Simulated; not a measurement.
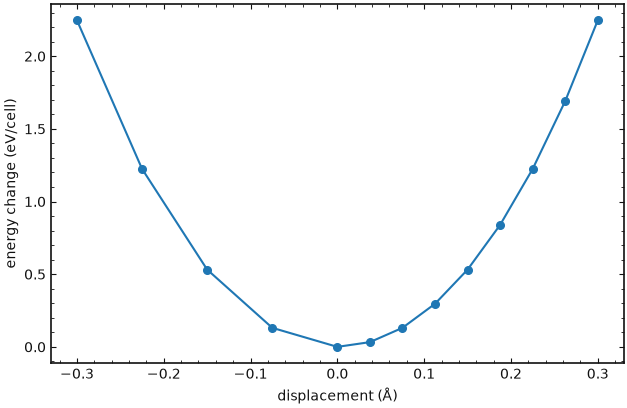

Plotted: energy change against displacement for SnO₂, space group Pa-3 (No. 205).

Starting cell:
```
CELL_PARAMETERS angstrom
5.16980 0.00000 0.00000
0.00000 5.16980 0.00000
0.00000 0.00000 5.16980
ATOMIC_POSITIONS crystal
Sn 0.00000 0.50000 0.50000
Sn 0.50000 0.50000 0.00000
Sn 0.50000 0.00000 0.50000
Sn 0.00000 0.00000 0.00000
O 0.33909 0.16091 0.83909
O 0.16091 0.83909 0.33909
O 0.83909 0.33909 0.16091
O 0.66091 0.66091 0.66091
O 0.33909 0.33909 0.33909
O 0.16091 0.66091 0.83909
O 0.83909 0.16091 0.66091
O 0.66091 0.83909 0.16091
```

Calculation: all atoms of one element of a crystal moved along a line, all else fixed, by plane-wave density functional theory with PAW datasets, free energies less that of the undisturbed cell, pressure positive in compression; scalar-relativistic. Level: PBE, no spin polarisation.

- wave cutoff: 420 eV
- k mesh: 8×8×8
- occupations: Gaussian
- smearing width: 0.05 eV
- k shift: (0, 0, 0) (mesh steps)
- start: relaxed
- moved element: Sn
- direction: (1, 0, 0) (Cartesian unit vector)

The points at displacement −0.225, −0.075, 0.15 and 0.3 follow from computed ones by symmetry.

From this curve and the settings, what does the calculation give for the force along the direction (sum over moved atoms), pressure and gap on the k mesh at the same points?

The force along the direction (sum over moved atoms) falls from 16.0 eV/Å at displacement −0.3000 Å to −16.0 eV/Å at 0.3000 Å, and changes sign near 0.000 Å. The pressure goes from 9.885 GPa at displacement −0.3000 Å to 9.885 GPa at 0.3000 Å, not monotonically, with a low of −0.004 GPa at 0.0000 Å. The gap on the k mesh stays open and runs from 0.585 eV at displacement −0.3000 Å to 0.585 eV at 0.3000 Å, with its largest value, 0.586 eV, at 0.0000 Å, with its least value, 0.573 eV, at 0.1875 Å.

```csv
displacement (Å),force along the direction (sum over moved atoms) (eV/Å),pressure (GPa),gap on the k mesh (eV)
-0.3000,16.0,9.885,0.585
-0.2250,11.3,5.504,0.575
-0.1500,7.2,2.427,0.574
-0.0750,3.5,0.601,0.579
0.0000,0.0,-0.004,0.586
0.0375,-1.7,0.147,0.585
0.0750,-3.5,0.601,0.579
0.1125,-5.3,1.360,0.575
0.1500,-7.2,2.427,0.574
0.1875,-9.2,3.806,0.573
0.2250,-11.3,5.504,0.575
0.2625,-13.6,7.527,0.579
0.3000,-16.0,9.885,0.585
```

Time and hardware: 9 of the runs behind this (PBE single point; inputs of 12 atoms) took 12 to 58 s of wall time each (median 43 s), on 4 threads of Intel Xeon at 2.5 GHz (Skylake/Cascade Lake). Launch command: `dft run input.yaml --threads 4 --pin off --max-ram 9216MiB --backend cpu --events-out ev --progress --plain --runs-dir out`. The hosts were shared with other jobs. The program was a development build.
